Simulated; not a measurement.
This input was run:

```
crystal:
  lattice:
    - [5.09750779, 0.0, 0.0]
    - [0.0, 5.18092133, 0.0]
    - [-0.82647555, 0.0, 5.19003365]
  atoms:
    - { symbol: Zr, position: [0.2759, 0.0378, 0.2102] }
    - { symbol: Zr, position: [0.7241, 0.5378, 0.2898] }
    - { symbol: Zr, position: [0.7241, 0.9622, 0.7898] }
    - { symbol: Zr, position: [0.2759, 0.4622, 0.7102] }
    - { symbol: O, position: [0.0727, 0.34, 0.3382] }
    - { symbol: O, position: [0.9273, 0.84, 0.1618] }
    - { symbol: O, position: [0.9273, 0.66, 0.6618] }
    - { symbol: O, position: [0.0727, 0.16, 0.8382] }
    - { symbol: O, position: [0.4486, 0.7587, 0.4823] }
    - { symbol: O, position: [0.5514, 0.2587, 0.0177] }
    - { symbol: O, position: [0.5514, 0.2413, 0.5177] }
    - { symbol: O, position: [0.4486, 0.7413, 0.9823] }
  symmetry: { tolerance: 0.0003 }
kpoints:
  mp_grid: { grid: [5, 5, 5], shift: [0, 0, 0] }
  band_path:
    path:
      - [0.0, 0.0, 0.0]
      - [0.0, 0.5, 0.0]
      - [0.0, 0.5, 0.5]
      - [0.0, 0.0, 0.5]
      - [0.0, 0.0, 0.0]
      - [-0.5, 0.0, 0.5]
      - [-0.5, 0.5, 0.5]
      - [0.0, 0.5, 0.0]
      - [-0.5, 0.5, 0.0]
      - [-0.5, 0.0, 0.0]
      - [0.0, 0.0, 0.0]
    npoints: 6
magnetization:
  spin_polarized: false
scf:
  occupations: { method: gaussian, width: 0.0858 }
  lower_state_search: "off"
  max_iter: 200
hamiltonian:
  pseudopotentials: { kind: paw }
  xc: r2scan
basis:
  ecutwfc: 500
  fft_grid_basis: typed
output:
  forces: true
  stress: true
  eigenvalues: true
  bader: true
  populations: true
  elf: true
  write_potential: true
  volumetric_format: npy
  dos:
    e_range: [-12, 8]
    de: 0.05
    projected: { site_lists: { O: [O], Zr: [Zr] } }
checkpoint:
  read: saved_state
```

Predict the main features of the band structure. The path is Γ–Z–D–B–Γ–A–E–Z–C2–Y2–Γ.

The bands leave a gap. The gap along this path is 4.26 eV and indirect, from the valence-band top at Γ to the conduction-band bottom at Y2; the smallest direct gap is 4.34 eV, at Y2. The top valence level at Γ is a single band, not degenerate (spin aside). The next level lies only 0.20 eV lower. The top valence band spans 0.7 eV and the lowest conduction band 0.9 eV. The direct gaps are 5.53 eV at C2, 5.50 eV at E and 4.34 eV at Y2.

The cell is at 7 GPa in this functional.

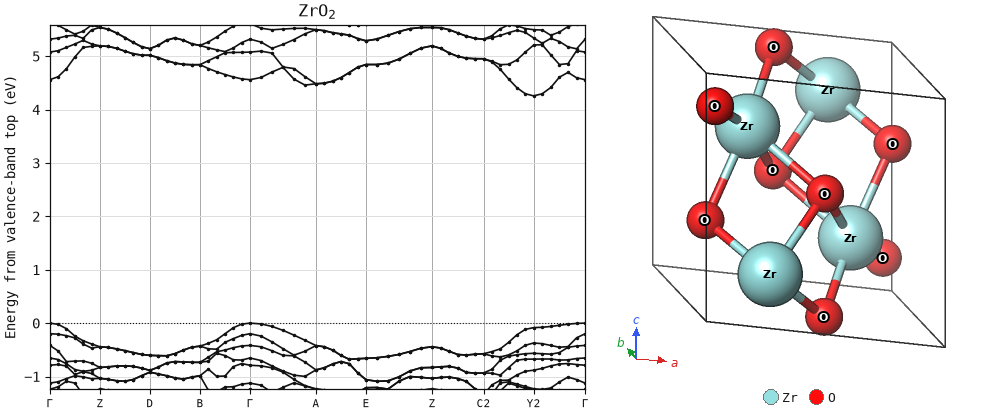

Band structure, beside the structure. Energies are counted from the top of the valence band. The path runs straight from each named point to the next. The path has few k points, so lines between them are rough.

The picture comes from a calculation with the program.

Cost: the run behind this (12 atoms in its input) needed 3.9 min (wall time) on one thread (processor not recorded). The program was a development build.
